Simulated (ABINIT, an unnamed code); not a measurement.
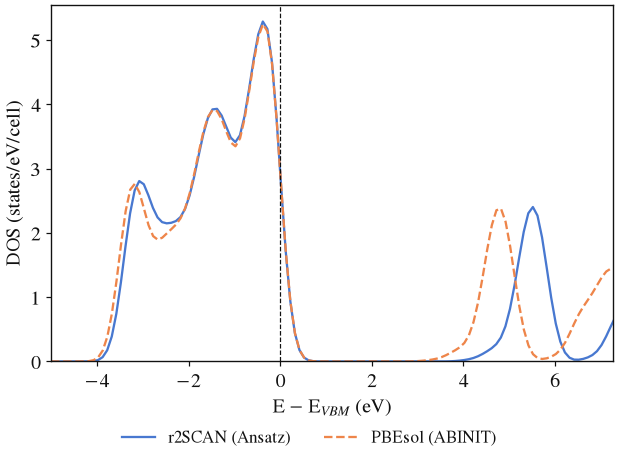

Total densities of states of CdCl2, space group R-3m (No. 166), 3 atoms in the primitive cell (a = 3.850 Å, c = 17.460 Å (hexagonal axes)), by two methods on the same cell. The DOS curves are built from the levels of the k mesh with Gaussians 0.55 eV wide, which also blur the band edges; ripples of that width can come from the mesh. Each is counted from its own valence-band top.

How do the methods compare?

Answer. r2SCAN (unnamed code) gives a gap of 4.05 eV and PBEsol (ABINIT) gives a gap of 3.27 eV.

Settings. r2SCAN (unnamed code): unnamed-code PAW, no spin polarisation, no spin-orbit coupling, 8×8×8 k mesh, 500 eV cutoff, Fermi-Dirac smearing of 0.05 eV (unnamed code). PBEsol (ABINIT): PseudoDojo NC SR PBEsol v0.4.1 standard, no spin polarisation, no spin-orbit coupling, 8×8×8 k mesh, 1388 eV cutoff, Fermi-Dirac smearing of 0.05 eV (ABINIT 10.8.3 (patched build)).

Gaps are the smallest over all k points computed. The two runs differ in program as well. The cell's inner coordinates are idealised or old. LDA, GGA and most meta-GGA functionals understate gaps. r2SCAN (unnamed code): the PAW data sets were made with another functional.

Wall-clock with 3 atoms in the input: r2SCAN band structure in the unnamed code, 16 s on 2 threads of Arm Neoverse V1. The hosts were shared, and the unnamed code was a development build.
